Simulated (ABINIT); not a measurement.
## Si: geometry relaxation

The run: geometry relaxation of Si (P6₃/mmc, 4 atoms in the cell). Method and program: Kohn-Sham DFT of a periodic cell, PBE with D4, JTH PAW PBE v2.0, no spin polarisation (ABINIT 10.8.3).

The structure derives from a Materials Project entry. The input holds or restrains some coordinates.

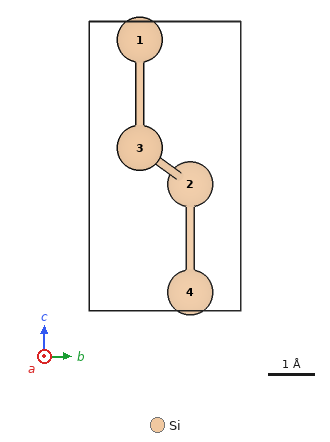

Figure 1. The input geometry (ball-and-stick view of the cell of the calculation, along the a axis; atoms are numbered from 1 in the order of the input). An atom can appear more than once, as a periodic image.

### The input
```python
import json, os
import numpy as np
from ase.constraints import FixSymmetry
from ase.optimize import BFGS
from ase.filters import FrechetCellFilter
from ase.units import GPa
from ase.calculators.mixing import SumCalculator
from dftd4.ase import DFTD4
from ase.calculators.abinit import Abinit, AbinitProfile
from ase import Atoms

atoms = Atoms(['Si', 'Si', 'Si', 'Si'],
              cell=[[3.8313174605, 0.0, 0.0], [-1.9156587303, 3.3180182508, 0.0], [0.0, 0.0, 6.3326220002]],
              scaled_positions=[[0.6666666667, 0.3333333333, 0.9369905], [0.3333333333, 0.6666666667, 0.4369905], [0.6666666667, 0.3333333333, 0.5630095], [0.3333333333, 0.6666666667, 0.0630095]],
              pbc=True)

profile = AbinitProfile(command='abinit', pp_paths=[os.path.abspath('pseudos')])
params = dict(
    pps='pawxml', xc='PBE',
    chksymtnons=0,
    tolsym=1e-05,
    ecut=408.1708,
    pawecutdg=816.3416,
    pawxcdev=0,
    kptopt=1,
    ngkpt=[8, 8, 4],
    nshiftk=1,
    shiftk=[0.0, 0.0, 0.0],
    ixc=11,
    nband=12,
    occopt=3,
    tsmear=0.05,
    nstep=100,
    tolvrs=1e-09,
    prtwf=0,
    prtden=0,
    ecutsm=0.5,
)

atoms.calc = SumCalculator([Abinit(profile=profile, directory='run', **params), DFTD4(method='pbe')])
atoms.set_constraint(FixSymmetry(atoms, symprec=1e-4))
opt = BFGS(FrechetCellFilter(atoms), trajectory='opt.traj')
converged = opt.run(fmax=0.02, steps=30)
print('converged', converged)
print('cell (A)', np.round(atoms.cell[:], 5).tolist())
energy = atoms.get_potential_energy()
forces = atoms.get_forces()
stress = atoms.get_stress()
print(f'energy {energy:.6f} eV')
print('forces (eV/A)')
print(np.round(forces, 5))
print('stress (GPa, Voigt, tension positive)', np.round(stress / GPa, 4))
json.dump(dict(energy=energy, forces=forces.tolist(), stress=stress.tolist(), cell=atoms.cell.tolist(), frac=atoms.get_scaled_positions(wrap=False).tolist()), open('results.json', 'w'))
```

### File abinit.in
```
chksymtnons 0
ecut 408.1708 eV
ecutsm 0.5
ixc 11
kptopt 1
natom 4
nband 12
ngkpt
8 8 4
nshiftk 1
nsppol 1
nstep 100
occopt 3
pawecutdg 816.3416 eV
pawxcdev 0
prtden 0
prtwf 0
shiftk
0.0 0.0 0.0
tolsym 1e-05
tolvrs 1e-09
tsmear 0.05 eV
#Definition of the unit cell
acell
1.00000000000000 1.00000000000000 1.00000000000000 Angstrom
rprim
3.81395539045277 0.00000000000000 -0.00000000000000
-1.90697769522639 3.30298225703270 -0.00000000000000
-0.00000000000000 0.00000000000000 6.30507735670815
chkprim 0 # Allow non-primitive cells
#Definition of the atom types
ntypat 1
znucl 14
#Enumerate different atomic species
typat
 1 1 1 1
pseudos "./pseudos/Si.GGA_PBE-JTH.xml"
#Definition of the atoms
xcart
3.60366557241796 2.08057728788878 11.16468744898362
0.00000000036037 4.16115457598562 5.20725274578650
3.60366557241796 2.08057728788878 6.70761666060775
0.00000000036037 4.16115457598562 0.75018195741063
chkexit 1 # abinit.exit file in the running directory terminates after the current SCF
```

Launched with:
```bash
python run.py
```

### The program's output
```
Step          Energy          fmax
BFGS:    0     -435.195092        0.153975
BFGS:    1     -435.195965        0.135174
BFGS:    2     -435.199208        0.011159
converged True
cell (A) [[3.81396, 0.0, -0.0], [-1.90698, 3.30298, -0.0], [-0.0, 0.0, 6.30508]]
energy -435.199208 eV
forces (eV/A)
[[ 0.      -0.      -0.01121]
 [-0.       0.      -0.01121]
 [ 0.      -0.       0.01121]
 [-0.       0.       0.01121]]
stress (GPa, Voigt, tension positive) [-0.0258 -0.0258 -0.017  -0.      0.      0.    ]
```

### Trajectory as extended XYZ (Å, eV, eV/Å), 3 frames, from step=0 to step=2
```
4
Lattice="3.8313 0.0000 0.0000 -1.9157 3.3180 0.0000 0.0000 0.0000 6.3326" Properties=species:S:1:pos:R:3:forces:R:3 step=0 energy=-435.19509
Si    1.9157    1.1060    5.9336    0.0000   0.0000   0.0047
Si    0.0000    2.2120    2.7673    0.0000   0.0000   0.0047
Si    1.9157    1.1060    3.5653    0.0000   0.0000  -0.0047
Si    0.0000    2.2120    0.3990    0.0000   0.0000  -0.0047
4
Lattice="3.8292 0.0000 0.0000 -1.9146 3.3162 0.0000 0.0000 0.0000 6.3293" Properties=species:S:1:pos:R:3:forces:R:3 step=1 energy=-435.19597
Si    1.9146    1.1054    5.9306    0.0000   0.0000   0.0020
Si    0.0000    2.2108    2.7659    0.0000   0.0000   0.0020
Si    1.9146    1.1054    3.5634    0.0000   0.0000  -0.0020
Si    0.0000    2.2108    0.3987    0.0000   0.0000  -0.0020
4
Lattice="3.8140 0.0000 0.0000 -1.9070 3.3030 0.0000 0.0000 0.0000 6.3051" Properties=species:S:1:pos:R:3:forces:R:3 step=2 energy=-435.19921
Si    1.9070    1.1010    5.9081    0.0000   0.0000  -0.0112
Si    0.0000    2.2020    2.7556    0.0000   0.0000  -0.0112
Si    1.9070    1.1010    3.5495    0.0000   0.0000   0.0112
Si    0.0000    2.2020    0.3970    0.0000   0.0000   0.0112
```

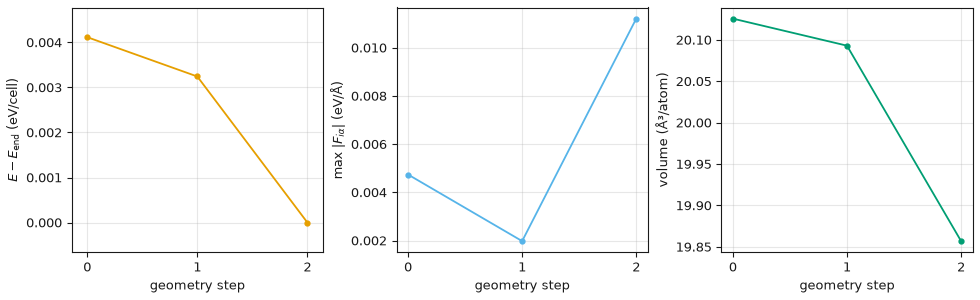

Figure 2. Progress of the restrained relaxation, step by step (steps are counted from 0). The energy falls by 4.1 meV per cell of the calculation in 2 geometry steps. Largest force component: 0.0047 eV/Å at the start, 0.011 eV/Å at the end. No atom moves by more than 0.005 Å relative to the cell. Cell: a = b 3.831 → 3.814 Å (−0.5 %), c 6.333 → 6.305 Å (−0.4 %). Volume −1.3 %. Among the contacts that change: Si1–Si4 2.352 → 2.341 Å, Si1–Si3 2.368 → 2.359 Å. The space group stays P6_3/mmc (No. 194). (Atoms are counted from 1 in the order of the input.)

### Summary

- outcome: converged under the restraints of the input
- space group (tolerance 0.01 Å): P6₃/mmc (194)
- electrons treated: 16
- free energy: −435.1990 eV
- dispersion energy: −1.3351 eV
- gap on the k-point mesh: 0.40 eV
- pressure: 0.02 GPa
- final volume: 79.43 Å³
- largest force (length of the vector) at the end, held atoms and coordinates included: 0.011 eV/Å
- final cell: a = 3.814 Å, b = 3.814 Å, c = 6.305 Å, α = 90.00°, β = 90.00°, γ = 120.00°
- hardware: 1 thread of Arm Neoverse V2, 24 GiB of memory available, shared host
- wall time: 59 s
- peak memory: 0.1 GiB
